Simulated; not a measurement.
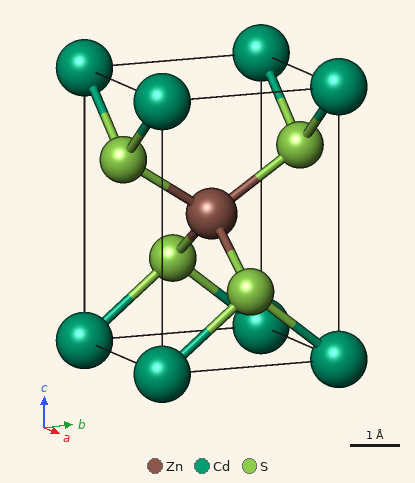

Ball-and-stick drawing of the structure, looking slightly off an axis. Atoms at the boundary of the conventional unit cell (the box) are drawn once for each face, edge or corner they touch. Cell: a = 3.99 Å, b = 3.99 Å, c = 5.75 Å, α = 90.00°, β = 90.00°, γ = 90.00°.

The cell started as a structure listed in the Materials Project. Earlier steps of the study, as a rule a relaxation of our own, may have changed the cell and positions, so they can lie some per cent off the listed ones. The program was used for an electronic-structure calculation on it.

**What structure is drawn here?**

The material is ZnCdS$_{2}$. Symmetry: P-4m2 (No. 115), primitive tetragonal lattice. Atoms per cell: 4 (1 Zn, 1 Cd, 2 S). Each Zn is bonded to four S in a tetrahedral arrangement at about 2.4 Å. Around each Cd lie four S in a distorted tetrahedral arrangement at about 2.5 Å. Each S has two Zn and two Cd in a distorted tetrahedral arrangement (about 2.4 Å to Zn, 2.5 Å to Cd). The bonds build a three-dimensional framework.

Level of theory: DFT PBE, scalar-relativistic, plane waves, PAW. Settings were a plane-wave cutoff of 420 eV, an 8×8×6 mesh of k-points, Gaussian smearing of 0.02 eV, no spin polarisation.

**What is the band gap, if any?**

A semiconductor at this level, with a gap of 1.37 eV, direct.

**What charge does Bader's analysis assign to each element?**

Zn +0.89 e; Cd +0.85 e; S -0.87 e.

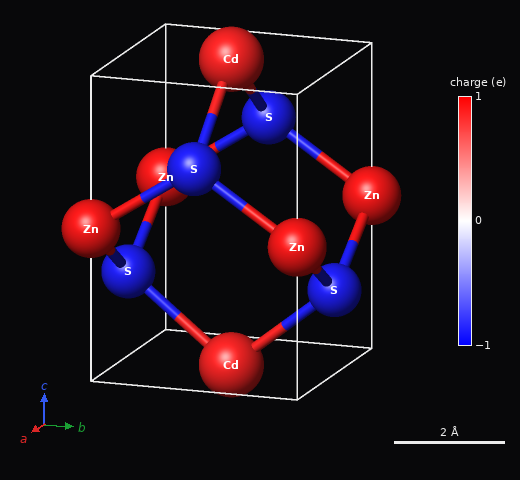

The atoms coloured by those charges. The run's cell of 4 atoms is drawn, so axes and origin can differ from the first picture.

**Does this geometry sit at a stationary point of the energy?**

Yes. All forces vanish to within 0.01 eV/Å. The pressure is 0.0 GPa, close to zero.

Run time: the PBE single point behind this (4 atoms in its input) took 1.7 min (wall time) on one thread of Arm Neoverse V2, with a peak memory of 0.51 GiB. The command was `dft run input.yaml --threads 1 --pin off --max-ram 2560MiB --backend cpu --events-out ev --progress --plain --runs-dir out`. The host was shared, so the time is rough. The program was a development build.
